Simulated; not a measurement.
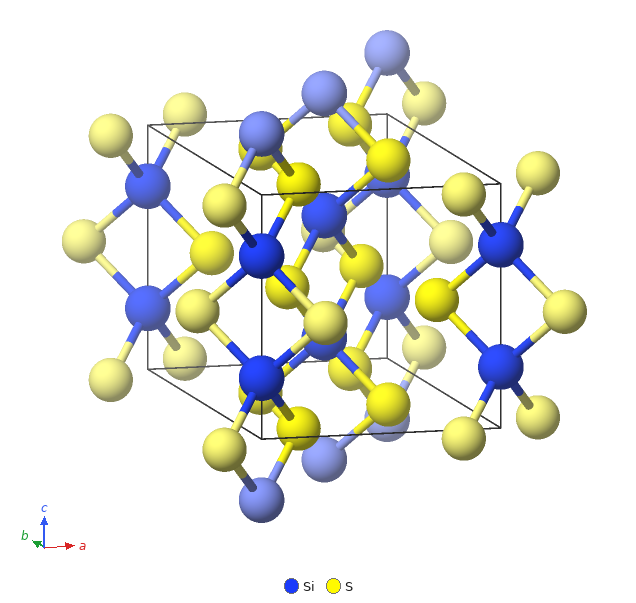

View slightly off an axis, drawn as a ball-and-stick model. The conventional unit cell is outlined; an atom on or near a face, edge or corner is repeated at each equivalent position. Bonded atoms from the next cells complete the picture, in fainter colours.

SiS2, space group Ibam (No. 72), a = 5.534 Å, b = 9.544 Å, c = 5.524 Å, α = 90.00°, β = 90.00°, γ = 90.00°. The cell started as a structure listed in the Materials Project. Earlier steps of the study may have refined or changed the cell and positions. It went into a calculation with the program.

This one geometry was computed with an electronic-structure code (DFT, plane waves, PAW) at six levels of theory: HSE06, dielectric-dependent PBE0 (fraction 1/eps_inf of PBE), r2SCAN, LDA, r2SCAN0 and PBE0.

Q: Which level gives the highest pressure at this volume, and what does that say about its equilibrium volume?

A: Highest: HSE06 (0.7 GPa), dielectric-dependent PBE0 (fraction 1/eps_inf of PBE) (0.6 GPa), r2SCAN (0.6 GPa) and PBE0 (0.6 GPa), which points to the largest equilibrium volume. Lowest, with the smallest volume: LDA (-0.9 GPa) and r2SCAN0 (-0.5 GPa). Levels within 0.5 GPa of each other can't be told apart.

Q: How does the band gap change with the level of theory?

A: LDA: a gap of 2.53 eV, indirect; r2SCAN: a gap of 3.13 eV, indirect; HSE06: a gap of 3.84 eV, indirect; dielectric-dependent PBE0 (fraction 1/eps_inf of PBE): a gap of 4.52 eV, indirect; PBE0: a gap of 4.58 eV, indirect; r2SCAN0: a gap of 4.79 eV, indirect.

Q: Collect the results in a table.

A:
| level | cutoff (eV) | k-mesh of the run's cell | gap (eV) | pressure (GPa) |
| --- | --- | --- | --- | --- |
| HSE06 | 420 | 4×4×4 | 3.84 | 0.7 |
| dielectric-dependent PBE0 (fraction 1/eps_inf of PBE) | 420 | 4×4×4 | 4.52 | 0.6 |
| r2SCAN | 500 | 6×6×6 | 3.13 | 0.6 |
| LDA | 420 | 6×6×6 | 2.53 | -0.9 |
| r2SCAN0 | 500 | 4×4×4 | 4.79 | -0.5 |
| PBE0 | 420 | 4×4×4 | 4.58 | 0.6 |

Gaps are taken on the k-mesh, the band path or extra points of each run.

Run times: 6 timed runs behind this (inputs of 6 atoms) took 4.3 s to 4 min of wall time each (median 2.2 min), on 2 threads of AMD EPYC 7R13 (Zen 3), plus one NVIDIA H100 GPU for 4 of the runs. Of these: LDA single point, 4.3 s on 2 threads; r2SCAN single point, 10 s on 2 threads; PBE0 single point, 2 min on one NVIDIA H100 GPU, with 2 threads; r2SCAN0 single point, 2.3 min on one NVIDIA H100 GPU, with 2 threads; HSE06 single point, 2.3 min on one NVIDIA H100 GPU, with 2 threads. The times give a sense of scale, and aren't a controlled comparison. The hosts were shared, so the times are rough. The program was a development build.
